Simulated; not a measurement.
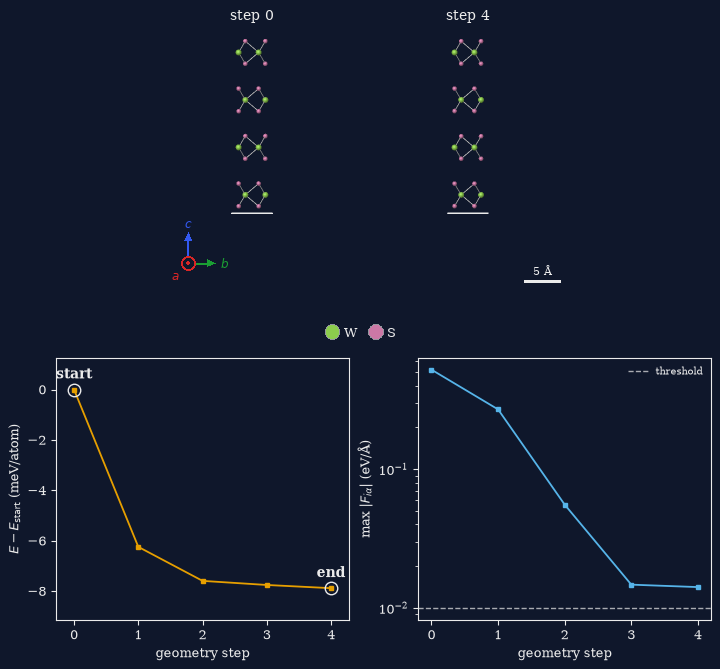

First and last geometry of a relaxation of crystalline WS$_{2}$ (set up in P-3m1), with the history of the run. The picture is a ball-and-stick view of the 2 × 2 repeat of the cell, outlined in the plane, without the vacuum, seen along the a axis.

Case: volume × 1.03, shape and atoms relaxed.

These are results of DFT r2SCAN, scalar-relativistic, plane waves, PAW, not measurements.

Input
```yaml
crystal:
  lattice:
    - [3.2131570452, 0.0, 0.0]
    - [-1.6065785226, 2.7826756275, 0.0]
    - [0.0, 0.0, 35.6618517712]
  atoms:
    - { symbol: W, position: [0.6666666667, 0.3333333333, 0.4075290785] }
    - { symbol: W, position: [0.6666666667, 0.3333333333, 0.7775079336] }
    - { symbol: W, position: [0.3333333333, 0.6666666667, 0.2224920664] }
    - { symbol: W, position: [0.3333333333, 0.6666666667, 0.5924709215] }
    - { symbol: S, position: [0.6666666667, 0.3333333333, 0.1783417818] }
    - { symbol: S, position: [0.6666666667, 0.3333333333, 0.5483087676] }
    - { symbol: S, position: [0.3333333333, 0.6666666667, 0.3633669307] }
    - { symbol: S, position: [0.3333333333, 0.6666666667, 0.7333416433] }
    - { symbol: S, position: [0.6666666667, 0.3333333333, 0.2666583567] }
    - { symbol: S, position: [0.6666666667, 0.3333333333, 0.6366330693] }
    - { symbol: S, position: [0.3333333333, 0.6666666667, 0.4516912324] }
    - { symbol: S, position: [0.3333333333, 0.6666666667, 0.8216582182] }
basis:
  ecutwfc: 500
kpoints:
  mp_grid: { grid: [12, 12, 1] }
hamiltonian:
  xc: r2scan
scf:
  occupations: { method: gaussian, width: 0.02 }
output:
  forces: true
  stress: true
  eigenvalues: true
  write_density: true
  write_potential: true
  elf: true
  volumetric_format: npy
relax:
  adjacent_minimum: "off"
  f_tol: 0.01
  max_steps: 30
  cell: { stress_tol: 0.1, fix: [volume] }
```

Run as
```bash
dft run input.yaml --threads 2 --pin off --max-ram 5120MiB --backend cpu --events-out ev --progress --plain --runs-dir out
```

Q: Read the history and describe the run.

A: The run was cut off at its time limit before the relaxation converged, so the last structure is only a point on the way. The largest moves relative to the cell and the layer's centre, 0.029 Å, are those of S6 and S11. S6 goes along the normal (+c). By element the largest moves are S 0.029 Å, W 0.012 Å. In the plane the drawn cell goes a 6.426 → 6.369 Å (−0.9 %), b 6.426 → 6.369 Å (−0.9 %). Near-neighbour distances that change, for instance: W1–W1 3.213 → 3.184 Å, W1–S11 2.433 → 2.410 Å. The space group stays P-3m1 (No. 164). The energy falls by 7.9 meV per atom in 4 geometry steps. Largest force component: 0.52 eV/Å at the start, 0.014 eV/Å at the end.

```
step  E − E(0), meV/atom  largest force component, eV/Å
   0                0.00                         0.5220
   1               -6.24                         0.2700
   2               -7.59                         0.0556
   3               -7.76                         0.0147
   4               -7.88                         0.0142
```

Limits of the set-up: without a dispersion correction the spacing of layers or molecules that only dispersion holds together is unreliable.

The r2SCAN fixed-volume relaxation behind this (12 atoms in its input) was stopped at its time limit after 6 min of wall time on 2 threads of AMD EPYC (Zen 3), with a peak memory of 1.4 GiB. The host was shared with other jobs. The program was a development build.
